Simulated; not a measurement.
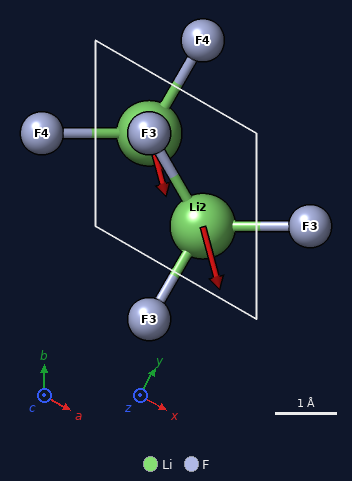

Energy scan for crystalline LiF (P6_3mc), in which the whole Li sublattice is shifted rigidly, along Cartesian [1 -1 0], all else fixed. The picture shows the reference cell. The red arrows give the direction of positive displacement. A ball-and-stick model of the cell of the calculation, seen along the c axis.

Level of theory: DFT LDA, scalar-relativistic, plane waves, PAW. Settings: plane-wave cutoff 420 eV; k-point mesh 9 × 9 × 6; occupations gaussian; smearing width 0.05 eV; no spin polarisation. Energies (free energies at the smearing named) are counted from the cell as listed in its source, which wasn't relaxed.

Input file:
```yaml
crystal:
  lattice:
    - [3.0609398175, 0.0, 0.0]
    - [-1.5304699087, 2.6508516414, 0.0]
    - [0.0, 0.0, 4.80732457]
  atoms:
    - { symbol: Li, position: [0.3333333333, 0.6666666667, 0.38115426] }
    - { symbol: Li, position: [0.6666666667, 0.3333333333, 0.88115426] }
    - { symbol: F, position: [0.3333333333, 0.6666666667, 0.99384374] }
    - { symbol: F, position: [0.6666666667, 0.3333333333, 0.49384374] }
basis:
  ecutwfc: 420
kpoints:
  mp_grid: { grid: [9, 9, 6] }
hamiltonian:
  xc: lda
scf:
  occupations: { method: gaussian, width: 0.05 }
output:
  forces: true
  stress: true
  eigenvalues: true
```

Question: What energies does the calculation give (the displacement: −0.3000, −0.2250, −0.1500, −0.0750, 0.0000, 0.0375, 0.0750, 0.1125, 0.1500, 0.1875, 0.2250, 0.2625, 0.3000 Å)?

Answer:
```
displacement (Å)  energy change (meV/cell)
         −0.3000                       392
         −0.2250                       209
         −0.1500                        89
         −0.0750                        22
          0.0000                         0
          0.0375                         5
          0.0750                        22
          0.1125                        50
          0.1500                        89
          0.1875                       142
          0.2250                       209
          0.2625                       291
          0.3000                       392
```

Points that are alike by symmetry were computed once.

Of the computed points the lowest is at the displacement 0.00 Å, 0 meV/cell. At the ends of the scan the energy is 392 meV/cell (−0.30 Å) and 392 meV/cell (0.30 Å). The curvature at zero is about 7.8 eV/Å² per cell. The well is symmetric. At the highest point the shortest interatomic distance is 1.58 Å, against 1.85 Å in the reference. The distortion takes the space group from P6_3mc to P1.

As a plot (hollow markers are points alike by symmetry):

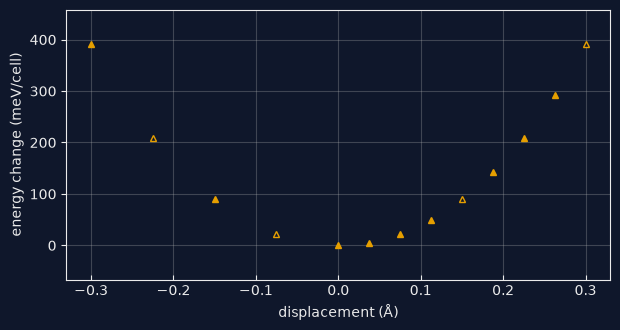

Cost: 9 of the runs behind this (LDA single point; inputs of 4 atoms) took 1.5 to 9.1 s of wall time each (median 7.2 s), on one thread (processor not recorded). The program was a development build.
